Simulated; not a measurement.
## Geometry relaxation, with input and output: Hf$_{6}$HO$_{13}$ (part 4 of 6)

The same run, continued: Hf$_{6}$HO$_{13}$ (slab, 40 atoms in the cell); DFT PBE+D3(BJ), scalar-relativistic, plane waves, PAW; cutoff 420 eV, 3×3×1 k-mesh, Gaussian smearing of 0.05 eV. The structure derives from an entry of the Crystallography Open Database. The run did not end well. The input holds or restrains some coordinates. It belongs to a series of runs on one base structure; here: 1 H2O2 a cell, donor, over a top O site.

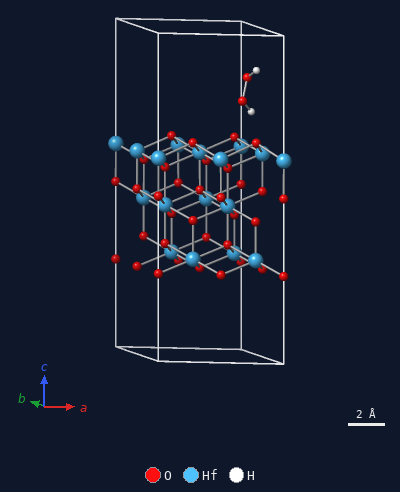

*The geometry at step 10 of the log (ball-and-stick view of the cell of the calculation, with the vacuum cut short, seen slightly off an axis).*

## Trajectory as extended XYZ, continued
```
40
Lattice="7.1741 0.0000 0.0000 -3.5871 6.2130 0.0000 0.0000 0.0000 27.0036" Properties=species:S:1:pos:R:3:forces:R:3 step=3 energy=-203501.75791
O     1.7935    3.1065    8.0000   -0.0004  -0.0038  -0.6910
O     3.5871    0.0000    8.0000   -0.0050   0.0012  -0.6904
O    -1.7935    3.1065    8.0000    0.0007   0.0021  -0.6889
O     0.0000    0.0000    8.0000    0.0053   0.0019  -0.6899
Hf    1.7935    1.0355    8.7322    0.0000   0.0061   0.8732
Hf    0.0000    4.1420    8.7322    0.0122   0.0015   0.9009
Hf    5.3806    1.0355    8.7322    0.0003  -0.0078   0.9155
Hf    3.5871    4.1420    8.7322   -0.0120   0.0016   0.9135
O     3.5871    2.0710    9.4644   -0.0112  -0.0030   0.2073
O     1.7935    5.1775    9.4644   -0.0031  -0.0016   0.2245
O     0.0000    2.0710    9.4644    0.0135   0.0018   0.1954
O    -1.7935    5.1775    9.4644    0.0050   0.0122   0.2061
O     3.5871    4.1420   10.9288    0.0158   0.0381  -0.5103
O     5.3806    1.0355   10.9288    0.0040  -0.0002  -0.4995
O     0.0000    4.1420   10.9288   -0.0006   0.0420  -0.5005
O     1.7935    1.0355   10.9288    0.0112  -0.0099  -0.4964
Hf    3.5853    2.0710   11.6493   -0.0313   0.0172  -0.0087
Hf    1.7933    5.1780   11.6529   -0.0034  -0.0355   0.0041
Hf    0.0028    2.0719   11.6485    0.0322   0.0216   0.0063
Hf   -1.7923    5.1807   11.6477    0.0045   0.0018   0.0291
O    -1.7936    3.1091   12.3815   -0.0098  -0.0390   0.0520
O     0.0000    0.0008   12.3916   -0.0441   0.0090   0.0417
O     1.7953    3.1098   12.3892    0.0228   0.0289  -0.0901
O     3.5890    0.0017   12.3964    0.0424   0.0230   0.0057
O    -1.7883    5.1851   13.8015    0.0263   0.0270  -0.0723
O     0.0181    2.0851   13.7948    0.0186   0.0007  -0.0408
O     1.7926    5.1702   13.8100   -0.0177   0.0123   0.0210
O     3.5754    2.0806   13.7997   -0.0094  -0.0257   0.0097
Hf   -1.7922    3.1122   14.5111    0.0069   0.2220   0.0630
Hf    0.0018    0.0083   14.5342    0.1514  -0.1251  -0.0210
Hf    1.7963    3.1097   14.5399   -0.0125   0.0375   0.0283
Hf    3.5916    0.0097   14.5448   -0.1589  -0.1306  -0.0077
O    -0.0067    4.1404   15.3488   -0.0103   0.0170  -0.0505
O     1.7923    1.0398   15.3411   -0.0116  -0.0327  -0.0199
O     3.5975    4.1461   15.3363    0.0095   0.0282  -0.0386
O     5.3953    1.0618   15.2485    0.0130  -0.0292   0.2962
O     4.9305    0.8654   19.3368    0.3464  -0.0400   0.3099
O     5.1924    0.9501   17.9056    0.2132   0.2130  -0.2412
H     5.6564    0.2662   19.6321   -0.3037   0.2544  -0.2122
H     5.6416    1.8288   17.8006   -0.3099  -0.5373   0.2660
40
Lattice="7.1741 0.0000 0.0000 -3.5871 6.2130 0.0000 0.0000 0.0000 27.0036" Properties=species:S:1:pos:R:3:forces:R:3 step=5 energy=-203501.85697
O     1.7935    3.1065    8.0000   -0.0013  -0.0027  -0.6928
O     3.5871    0.0000    8.0000   -0.0034   0.0007  -0.6926
O    -1.7935    3.1065    8.0000    0.0017   0.0014  -0.6908
O     0.0000    0.0000    8.0000    0.0038   0.0024  -0.6915
Hf    1.7935    1.0355    8.7322    0.0013   0.0017   0.8749
Hf    0.0000    4.1420    8.7322    0.0060   0.0032   0.8927
Hf    5.3806    1.0355    8.7322   -0.0010  -0.0051   0.9125
Hf    3.5871    4.1420    8.7322   -0.0055   0.0019   0.9152
O     3.5871    2.0710    9.4644   -0.0103  -0.0038   0.2479
O     1.7935    5.1775    9.4644   -0.0058  -0.0011   0.2608
O     0.0000    2.0710    9.4644    0.0133   0.0046   0.2255
O    -1.7935    5.1775    9.4644    0.0086   0.0124   0.2285
O     3.5871    4.1420   10.9288    0.0510   0.0502  -0.4735
O     5.3806    1.0355   10.9288    0.0225   0.0238  -0.4872
O     0.0000    4.1420   10.9288   -0.0275   0.0349  -0.4434
O     1.7935    1.0355   10.9288   -0.0023  -0.0187  -0.4312
Hf    3.5866    2.0716   11.6537    0.0060  -0.0096   0.0241
Hf    1.7932    5.1790   11.6559   -0.0002   0.0138   0.0070
Hf    0.0023    2.0727   11.6518   -0.0055  -0.0084   0.0239
Hf   -1.7917    5.1808   11.6519   -0.0007   0.0033  -0.0155
O    -1.7944    3.1060   12.3946   -0.0111   0.0163  -0.0088
O    -0.0038    0.0012   12.4013    0.0033  -0.0122  -0.0163
O     1.7981    3.1127   12.3911    0.0083   0.0079   0.0215
O     3.5927    0.0040   12.4031    0.0014  -0.0009  -0.0288
O    -1.7851    5.1884   13.8009    0.0046   0.0091   0.0262
O     0.0147    2.0835   13.8023   -0.0015  -0.0192  -0.0271
O     1.7904    5.1777   13.8206   -0.0054   0.0310   0.0292
O     3.5801    2.0758   13.8141    0.0058  -0.0245  -0.0061
Hf   -1.7891    3.1201   14.5306    0.0022   0.0273   0.0211
Hf    0.0061    0.0044   14.5465    0.0436  -0.0047  -0.0014
Hf    1.7957    3.1118   14.5455   -0.0050  -0.0162  -0.0317
Hf    3.5871    0.0050   14.5595   -0.0522  -0.0141  -0.0072
O    -0.0094    4.1427   15.3451   -0.0017   0.0041  -0.0008
O     1.7894    1.0357   15.3444   -0.0109  -0.0054   0.0054
O     3.6007    4.1512   15.3358    0.0073   0.0131  -0.0056
O     5.3991    1.0639   15.3231    0.0149  -0.0003   0.0529
O     4.9661    0.8502   19.4704    0.0720  -0.0867  -0.2471
O     5.0167    0.6594   18.0058    0.1298   0.2746   0.2266
H     5.6426    0.1991   19.7445   -0.0679   0.0535  -0.0136
H     5.4751    1.4853   17.7285   -0.1873  -0.3563   0.0145
40
Lattice="7.1741 0.0000 0.0000 -3.5871 6.2130 0.0000 0.0000 0.0000 27.0036" Properties=species:S:1:pos:R:3:forces:R:3 step=8 energy=-203501.94576
O     1.7935    3.1065    8.0000   -0.0022  -0.0019  -0.6938
O     3.5871    0.0000    8.0000   -0.0055  -0.0020  -0.6944
O    -1.7935    3.1065    8.0000    0.0027   0.0046  -0.6921
O     0.0000    0.0000    8.0000    0.0059   0.0008  -0.6928
Hf    1.7935    1.0355    8.7322    0.0035   0.0204   0.8796
Hf    0.0000    4.1420    8.7322    0.0196  -0.0065   0.8937
Hf    5.3806    1.0355    8.7322   -0.0032  -0.0022   0.8992
Hf    3.5871    4.1420    8.7322   -0.0192  -0.0103   0.9220
O     3.5871    2.0710    9.4644   -0.0019  -0.0113   0.2702
O     1.7935    5.1775    9.4644   -0.0077   0.0095   0.2882
O     0.0000    2.0710    9.4644    0.0050  -0.0008   0.2382
O    -1.7935    5.1775    9.4644    0.0103   0.0127   0.2512
O     3.5871    4.1420   10.9288    0.0245   0.0198  -0.4741
O     5.3806    1.0355   10.9288    0.0384   0.0416  -0.4266
O     0.0000    4.1420   10.9288   -0.0016  -0.0144  -0.4188
O     1.7935    1.0355   10.9288   -0.0182   0.0296  -0.4014
Hf    3.5883    2.0705   11.6582    0.0115   0.0016  -0.0464
Hf    1.7934    5.1810   11.6596    0.0060   0.0089   0.0144
Hf    0.0006    2.0716   11.6550   -0.0110  -0.0053  -0.0596
Hf   -1.7920    5.1800   11.6507   -0.0066  -0.0059  -0.0098
O    -1.7968    3.1098   12.3995    0.0103   0.0008   0.0151
O    -0.0012   -0.0031   12.4013    0.0035  -0.0078  -0.0239
O     1.8002    3.1140   12.3993   -0.0033   0.0155   0.0475
O     3.5903    0.0019   12.4000   -0.0128  -0.0150  -0.0052
O    -1.7847    5.1895   13.8096    0.0333   0.0218  -0.0044
O     0.0085    2.0735   13.7994   -0.0448  -0.0008   0.0319
O     1.7886    5.1925   13.8312   -0.0139   0.0150  -0.0803
O     3.5875    2.0639   13.8174    0.0336  -0.0254   0.0413
Hf   -1.7867    3.1172   14.5440   -0.0116   0.0742   0.0631
Hf    0.0123    0.0058   14.5503   -0.0239  -0.0932   0.0330
Hf    1.7944    3.1077   14.5460    0.0089   0.1025   0.0874
Hf    3.5777    0.0027   14.5621    0.0055  -0.0961   0.0144
O    -0.0070    4.1409   15.3385   -0.0077  -0.0778  -0.0493
O     1.7851    1.0368   15.3489    0.0097   0.0581  -0.0429
O     3.6002    4.1526   15.3285   -0.0008  -0.0819  -0.0289
O     5.4037    1.0584   15.3737    0.0114   0.1017  -0.0100
O     4.9779    0.8825   19.3653    0.0438  -0.1598  -0.2565
O     4.8504    0.3152   18.0092    0.1468   0.2620   0.0717
H     5.5876    0.2265   19.7603   -0.0710   0.0865  -0.0616
H     5.3036    0.9970   17.4554   -0.1667  -0.2681   0.1103
40
Lattice="7.1741 0.0000 0.0000 -3.5871 6.2130 0.0000 0.0000 0.0000 27.0036" Properties=species:S:1:pos:R:3:forces:R:3 step=10 energy=-203502.00850
O     1.7935    3.1065    8.0000   -0.0027  -0.0015  -0.6928
O     3.5871    0.0000    8.0000   -0.0071  -0.0040  -0.6944
O    -1.7935    3.1065    8.0000    0.0030   0.0069  -0.6920
O     0.0000    0.0000    8.0000    0.0074  -0.0007  -0.6926
Hf    1.7935    1.0355    8.7322    0.0064   0.0321   0.8897
Hf    0.0000    4.1420    8.7322    0.0308  -0.0103   0.8943
Hf    5.3806    1.0355    8.7322   -0.0063  -0.0036   0.8898
Hf    3.5871    4.1420    8.7322   -0.0306  -0.0176   0.9198
O     3.5871    2.0710    9.4644    0.0069  -0.0145   0.2668
O     1.7935    5.1775    9.4644   -0.0072   0.0158   0.2853
O     0.0000    2.0710    9.4644   -0.0047  -0.0050   0.2264
O    -1.7935    5.1775    9.4644    0.0088   0.0087   0.2635
O     3.5871    4.1420   10.9288   -0.0223  -0.0298  -0.5003
O     5.3806    1.0355   10.9288    0.0390   0.0485  -0.3892
O     0.0000    4.1420   10.9288    0.0372  -0.0715  -0.4385
O     1.7935    1.0355   10.9288   -0.0290   0.0877  -0.4124
Hf    3.5895    2.0703   11.6590   -0.0113  -0.0020   0.0067
Hf    1.7936    5.1809   11.6602   -0.0008  -0.0044   0.0215
Hf   -0.0010    2.0711   11.6543    0.0112  -0.0016   0.0064
Hf   -1.7932    5.1778   11.6486    0.0011   0.0083   0.0161
O    -1.7976    3.1132   12.4011   -0.0002   0.0307   0.0135
O     0.0020   -0.0076   12.3980    0.0073  -0.0207  -0.0169
O     1.8009    3.1146   12.4123   -0.0021   0.0116  -0.0048
O     3.5850   -0.0027   12.3952   -0.0041  -0.0216  -0.0128
O    -1.7839    5.1930   13.8171    0.0044  -0.0268   0.0196
O    -0.0033    2.0623   13.7974   -0.0426  -0.0068   0.0034
O     1.7864    5.2053   13.8279   -0.0033   0.0366  -0.0163
O     3.5975    2.0496   13.8179    0.0473  -0.0071   0.0132
Hf   -1.7878    3.1134   14.5521    0.0061   0.0041  -0.0158
Hf    0.0110    0.0036   14.5493   -0.0027  -0.0049  -0.0403
Hf    1.7933    3.1071   14.5546   -0.0025   0.0181   0.0415
Hf    3.5726   -0.0037   14.5569   -0.0287  -0.0253  -0.0461
O    -0.0018    4.1276   15.3268    0.0107  -0.0320  -0.0129
O     1.7833    1.0456   15.3387    0.0028   0.0428   0.0184
O     3.5921    4.1409   15.3199   -0.0077  -0.0343  -0.0089
O     5.4072    1.0629   15.3924    0.0105   0.0305  -0.0017
O     4.9257    0.8753   19.1232   -0.0359  -0.0641  -0.1867
O     4.7957    0.1034   17.8778    0.0214   0.0361   0.1257
H     5.5527    0.3051   19.6082   -0.0113   0.0116  -0.0493
H     5.1867    0.7196   17.2104    0.0008  -0.0200   0.0036
40
Lattice="7.1741 0.0000 0.0000 -3.5871 6.2130 0.0000 0.0000 0.0000 27.0036" Properties=species:S:1:pos:R:3:forces:R:3 step=12 energy=-203502.03552
O     1.7935    3.1065    8.0000   -0.0033  -0.0022  -0.6918
O     3.5871    0.0000    8.0000   -0.0090  -0.0050  -0.6944
O    -1.7935    3.1065    8.0000    0.0037   0.0084  -0.6915
O     0.0000    0.0000    8.0000    0.0094  -0.0010  -0.6923
Hf    1.7935    1.0355    8.7322    0.0089   0.0395   0.8909
Hf    0.0000    4.1420    8.7322    0.0388  -0.0121   0.8955
Hf    5.3806    1.0355    8.7322   -0.0089  -0.0054   0.8895
Hf    3.5871    4.1420    8.7322   -0.0386  -0.0222   0.9237
O     3.5871    2.0710    9.4644    0.0106  -0.0188   0.2507
O     1.7935    5.1775    9.4644   -0.0076   0.0199   0.2695
O     0.0000    2.0710    9.4644   -0.0082  -0.0088   0.2001
O    -1.7935    5.1775    9.4644    0.0093   0.0083   0.2648
O     3.5871    4.1420   10.9288   -0.0587  -0.0764  -0.5433
O     5.3806    1.0355   10.9288    0.0386   0.0577  -0.3544
O     0.0000    4.1420   10.9288    0.0745  -0.1191  -0.4786
O     1.7935    1.0355   10.9288   -0.0293   0.1397  -0.4338
Hf    3.5892    2.0702   11.6583   -0.0034   0.0090   0.0093
Hf    1.7936    5.1796   11.6595   -0.0013  -0.0113  -0.0016
Hf   -0.0003    2.0711   11.6521    0.0037   0.0104   0.0102
Hf   -1.7933    5.1767   11.6463    0.0019  -0.0074  -0.0142
O    -1.7977    3.1192   12.3985   -0.0057   0.0101  -0.0006
O     0.0064   -0.0129   12.3902    0.0090  -0.0100   0.0083
O     1.8017    3.1156   12.4163    0.0075   0.0027   0.0021
O     3.5801   -0.0083   12.3878   -0.0110  -0.0034  -0.0008
O    -1.7836    5.1911   13.8207    0.0065   0.0193   0.0327
O    -0.0116    2.0542   13.7888   -0.0025  -0.0186  -0.0290
O     1.7851    5.2172   13.8219    0.0027   0.0169   0.0000
O     3.6082    2.0393   13.8129    0.0121  -0.0187  -0.0163
Hf   -1.7863    3.1083   14.5479    0.0045  -0.0337  -0.0032
Hf    0.0115    0.0036   14.5376   -0.0087   0.0300  -0.0275
Hf    1.7938    3.1069   14.5581   -0.0019  -0.0088   0.0336
Hf    3.5671   -0.0083   14.5453   -0.0259   0.0014  -0.0011
O     0.0050    4.1159   15.3126    0.0131  -0.0175  -0.0172
O     1.7822    1.0563   15.3318    0.0050   0.0068  -0.0003
O     3.5860    4.1316   15.3070   -0.0214  -0.0010  -0.0006
O     5.4150    1.0651   15.3857    0.0182   0.0113   0.0136
O     4.6934    0.8269   18.8583    0.0613  -0.3524  -0.3904
O     4.8020   -0.1065   17.7047   -0.1114   0.2312   0.4913
H     5.3882    0.4482   19.4329   -0.0657   0.0306  -0.0781
H     5.1391    0.5097   17.0026    0.0843   0.1011  -0.0250
40
Lattice="7.1741 0.0000 0.0000 -3.5871 6.2130 0.0000 0.0000 0.0000 27.0036" Properties=species:S:1:pos:R:3:forces:R:3 step=15 energy=-203502.08327
O     1.7935    3.1065    8.0000   -0.0061  -0.0042  -0.6911
O     3.5871    0.0000    8.0000   -0.0106  -0.0060  -0.6959
O    -1.7935    3.1065    8.0000    0.0071   0.0085  -0.6913
O     0.0000    0.0000    8.0000    0.0116   0.0016  -0.6923
Hf    1.7935    1.0355    8.7322    0.0151   0.0429   0.8850
Hf    0.0000    4.1420    8.7322    0.0464  -0.0079   0.8861
Hf    5.3806    1.0355    8.7322   -0.0150  -0.0106   0.8824
Hf    3.5871    4.1420    8.7322   -0.0456  -0.0250   0.9453
O     3.5871    2.0710    9.4644    0.0161  -0.0303   0.2628
O     1.7935    5.1775    9.4644   -0.0143   0.0277   0.2817
O     0.0000    2.0710    9.4644   -0.0095  -0.0106   0.1755
O    -1.7935    5.1775    9.4644    0.0193   0.0118   0.2987
O     3.5871    4.1420   10.9288   -0.0778  -0.1138  -0.5800
O     5.3806    1.0355   10.9288    0.0578   0.0716  -0.2920
O     0.0000    4.1420   10.9288    0.1241  -0.1693  -0.4818
O     1.7935    1.0355   10.9288   -0.0274   0.1976  -0.4299
Hf    3.5902    2.0693   11.6602    0.0006   0.0134   0.0021
Hf    1.7934    5.1795   11.6618    0.0022  -0.0093   0.0072
Hf    0.0021    2.0721   11.6495   -0.0015   0.0091  -0.0065
Hf   -1.7914    5.1764   11.6474   -0.0042  -0.0122  -0.0228
O    -1.7981    3.1254   12.3998   -0.0126   0.0105   0.0078
O     0.0118   -0.0193   12.3868    0.0073  -0.0162   0.0099
O     1.8085    3.1187   12.4235    0.0133   0.0028   0.0191
O     3.5746   -0.0129   12.3882   -0.0034   0.0015  -0.0162
O    -1.7780    5.1946   13.8371    0.0096   0.0081   0.0206
O    -0.0122    2.0467   13.7748   -0.0085  -0.0065  -0.0184
O     1.7837    5.2342   13.8267    0.0058   0.0267  -0.0075
O     3.6233    2.0246   13.8164    0.0270  -0.0203  -0.0084
Hf   -1.7797    3.0996   14.5492   -0.0001  -0.0302  -0.0157
Hf    0.0131    0.0110   14.5301   -0.0505   0.0149   0.0006
Hf    1.7994    3.1055   14.5672    0.0095   0.0141  -0.0085
Hf    3.5622   -0.0112   14.5556   -0.0249  -0.0172   0.0081
O     0.0174    4.0989   15.3068   -0.0076  -0.0248   0.0003
O     1.7824    1.0706   15.3332   -0.0086  -0.0008   0.0040
O     3.5787    4.1237   15.3059    0.0070  -0.0001  -0.0139
O     5.4470    1.0770   15.4012    0.0256   0.0163   0.0564
O     4.2638    0.8178   18.6732    0.0367  -0.1152  -0.0093
O     4.5249   -0.1148   17.5691    0.0533   0.1999  -0.0740
H     4.9063    0.4777   19.3282   -0.1038   0.0473  -0.0611
H     5.0403    0.4801   16.9465   -0.0634  -0.0957   0.0632
40
Lattice="7.1741 0.0000 0.0000 -3.5871 6.2130 0.0000 0.0000 0.0000 27.0036" Properties=species:S:1:pos:R:3:forces:R:3 step=17 energy=-203502.13898
O     1.7935    3.1065    8.0000   -0.0093  -0.0072  -0.6903
O     3.5871    0.0000    8.0000   -0.0118  -0.0057  -0.6977
O    -1.7935    3.1065    8.0000    0.0107   0.0072  -0.6909
O     0.0000    0.0000    8.0000    0.0132   0.0058  -0.6922
Hf    1.7935    1.0355    8.7322    0.0229   0.0448   0.8790
Hf    0.0000    4.1420    8.7322    0.0548  -0.0006   0.8837
Hf    5.3806    1.0355    8.7322   -0.0229  -0.0184   0.8685
Hf    3.5871    4.1420    8.7322   -0.0538  -0.0266   0.9733
O     3.5871    2.0710    9.4644    0.0226  -0.0441   0.2782
O     1.7935    5.1775    9.4644   -0.0217   0.0400   0.2988
O     0.0000    2.0710    9.4644   -0.0132  -0.0146   0.1454
O    -1.7935    5.1775    9.4644    0.0282   0.0174   0.3246
O     3.5871    4.1420   10.9288   -0.1060  -0.1402  -0.6237
O     5.3806    1.0355   10.9288    0.0861   0.0904  -0.2428
O     0.0000    4.1420   10.9288    0.1706  -0.2277  -0.4830
O     1.7935    1.0355   10.9288   -0.0470   0.2629  -0.4256
Hf    3.5915    2.0677   11.6622   -0.0094   0.0194   0.0094
Hf    1.7927    5.1812   11.6648    0.0019  -0.0210   0.0274
Hf    0.0031    2.0725   11.6460    0.0071   0.0150  -0.0152
Hf   -1.7907    5.1767   11.6481   -0.0043  -0.0121  -0.0588
O    -1.7998    3.1315   12.3993   -0.0241   0.0066   0.0436
O     0.0154   -0.0250   12.3857    0.0001  -0.0270   0.0258
O     1.8158    3.1226   12.4323    0.0271   0.0108   0.0109
O     3.5694   -0.0168   12.3857    0.0017   0.0051  -0.0276
O    -1.7718    5.1999   13.8499    0.0001  -0.0186   0.0371
O    -0.0125    2.0429   13.7603   -0.0258   0.0013  -0.0076
O     1.7778    5.2526   13.8353    0.0160   0.0458  -0.0202
O     3.6362    2.0079   13.8224    0.0589  -0.0060  -0.0038
Hf   -1.7725    3.0945   14.5494   -0.0086  -0.0713  -0.0305
Hf    0.0122    0.0200   14.5291   -0.1166   0.0127  -0.0085
Hf    1.8039    3.1052   14.5732    0.0179   0.0420  -0.0519
Hf    3.5491   -0.0164   14.5677    0.0150  -0.0224   0.0289
O     0.0267    4.0836   15.3047   -0.0505  -0.0386   0.0110
O     1.7784    1.0841   15.3339   -0.0285  -0.0229   0.0299
O     3.5727    4.1185   15.3017    0.0485   0.0078  -0.0143
O     5.4837    1.0956   15.4215    0.0557   0.0437   0.0822
O     3.9452    0.8175   18.5057    0.0385  -0.0611  -0.0051
O     4.3438   -0.0908   17.4242    0.0898   0.1605  -0.1030
H     4.5316    0.4944   19.2213   -0.1276   0.0236  -0.1336
H     4.9645    0.4996   16.8882   -0.1051  -0.0750   0.0704
```

Timing: the PBE+D3(BJ) relaxation behind this (40 atoms in its input) was stopped at its time limit after 82 min of wall time on 4 threads of Arm Neoverse V1, with a peak memory of 6.1 GiB. Command: `dft run input.yaml --threads 4 --pin off --max-ram 10240MiB --backend cpu --events-out ev --progress --plain --runs-dir out`. The host was shared with other jobs. The program was a development build.
